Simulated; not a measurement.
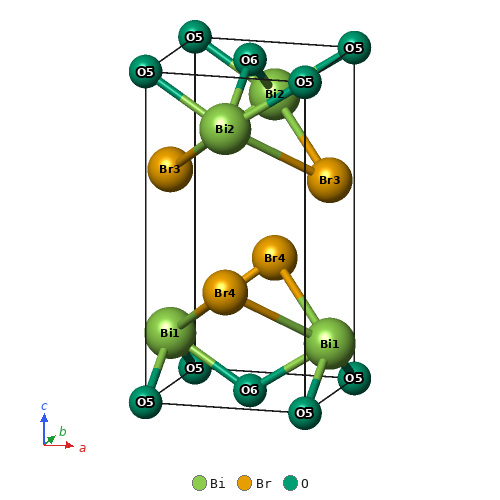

The system is BiBrO (P4/nmm, No. 129; 6 atoms in the cell); the picture shows the reference structure. The energy is mapped over the lattice constants a and c of the conventional cell. Coordinates scanned: (1) lattice constant a (and b); (2) lattice constant c. Nothing is relaxed (fractional coordinates fixed). Grid: 7 × 7 points. Energies are in meV/atom, from the lowest grid point. The calculation used an electronic-structure code, DFT LDA, scalar-relativistic, plane waves, PAW. Settings: cutoff 520 eV, k-mesh 8×8×4 in the order of the run's cell vectors, gaussian smearing 0.05 eV, no spin polarisation.

Its coordinates:

```xyz
6
Lattice="3.8826 0.0000 0.0000 0.0000 3.8826 0.0000 0.0000 0.0000 7.8868" Properties=species:S:1:pos:R:3 pbc="T T T"
Bi    0.0000    1.9413    1.2426
Bi    1.9413    0.0000    6.6441
Br    0.0000    1.9413    5.1400
Br    1.9413    0.0000    2.7468
O     0.0000    0.0000    0.0000
O     1.9413    1.9413    0.0000
```

Range: lattice constant a (and b) from 3.688 to 4.077 Å; lattice constant c from 7.492 to 8.281 Å.

Q: What will the energy surface look like?

A: The lowest grid point is at lattice constant a (and b) = 3.883 Å, lattice constant c = 7.887 Å. It is the only kind of minimum in the scanned range. The highest grid point, lattice constant a (and b) = 3.688 Å, lattice constant c = 7.492 Å, lies 164 meV/atom above the lowest. Round the minimum the valley is strongly tilted: raising lattice constant a (and b) shifts the best value of lattice constant c downwards (coupling k₁₂/√(k₁₁k₂₂) about 0.6). The gap on the k-mesh is 2.0 eV at the lowest point and runs from 1.6 to 2.4 eV over the map.

```csv
"lattice constant c ↓, lattice constant a (and b) →",3.688,3.753,3.818,3.883,3.947,4.012,4.077
8.281,55,23,11,16,36,70,116
8.150,62,24,6,7,24,54,97
8.018,72,28,6,2,14,41,81
7.887,88,37,9,0,8,31,67
7.755,108,51,16,2,5,24,56
7.624,134,69,28,8,6,20,47
7.492,164,92,44,17,10,19,42
```

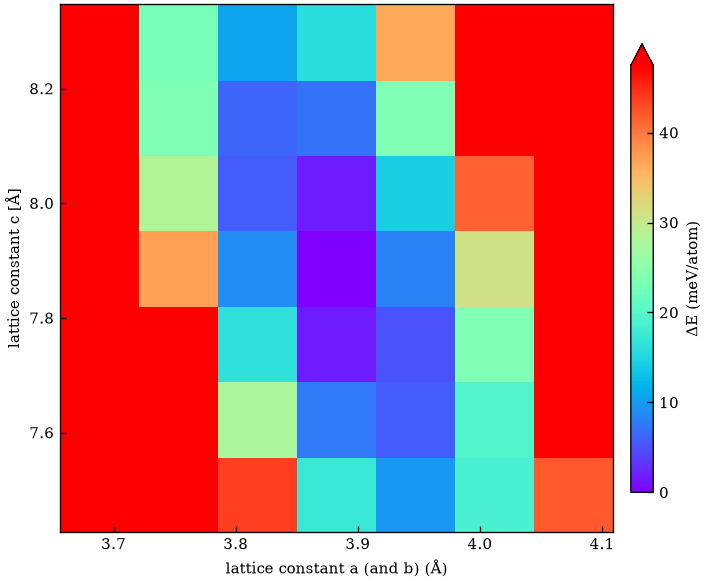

The picture shows one coloured cell a grid point, one colour for all values above the top of the scale.

Each point was launched as `dft run input.yaml --threads 2 --pin off --max-ram 4096MiB --backend cpu --events-out ev --progress --plain --runs-dir out`. The whole map (49 points run) took 12 min on 2 threads of Arm Neoverse N1, on a shared host.
